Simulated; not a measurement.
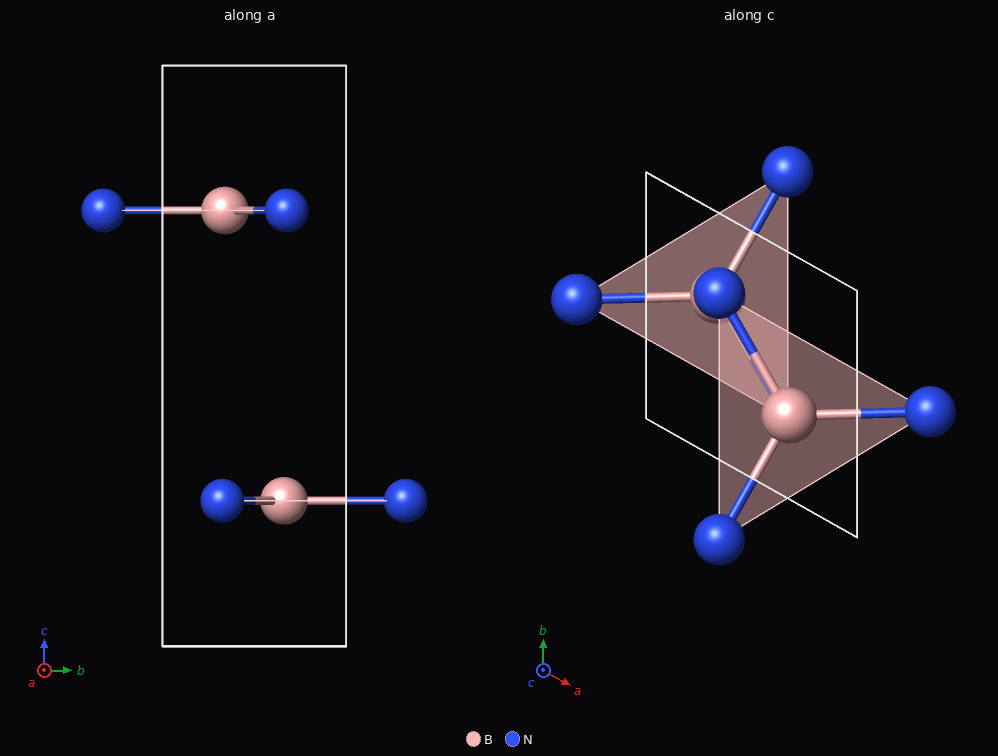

Shown here is a polyhedral view of the crystal, taken along the a axis and along the c axis. The edges of the unit cell are marked. A few atoms beyond the faces are included.

BN, a = 2.45 Å, b = 2.50 Å, c = 6.89 Å, α = 90.00°, β = 90.00°, γ = 119.38°.

Run with DFT r2SCAN, scalar-relativistic, plane waves, PAW and these settings: E_cut = 500 eV, the zone sampled with 12×12×4 points, Gaussian smearing of 0.02 eV, no spin polarisation.

Is it conducting or gapped at this level?

Answer. An insulator at this level, with a gap of 4.77 eV.

Under what pressure is the structure?

Answer. The computed pressure is 5.8 GPa (compressed: it would expand). The stress isn't hydrostatic: its largest component is 17.6 GPa in size.

The cell started as a structure listed in the Materials Project. Later steps of the study changed the cell or its atoms. A calculation with the program used it as input.

At this level of theory the cell isn't at rest (compressed, at 6 GPa), so its distances can differ from those at equilibrium, the more so the softer the solid.

Cost: the run behind this (4 atoms in its input, 2 SCF iterations) took 30 s on one thread of Arm Neoverse V1, with a peak memory of 0.45 GiB. The command was `dft run input.yaml --threads 1 --pin off --max-ram 2560MiB --backend cpu --events-out ev --progress --plain --runs-dir out`. The host was shared, and the program was a development build.
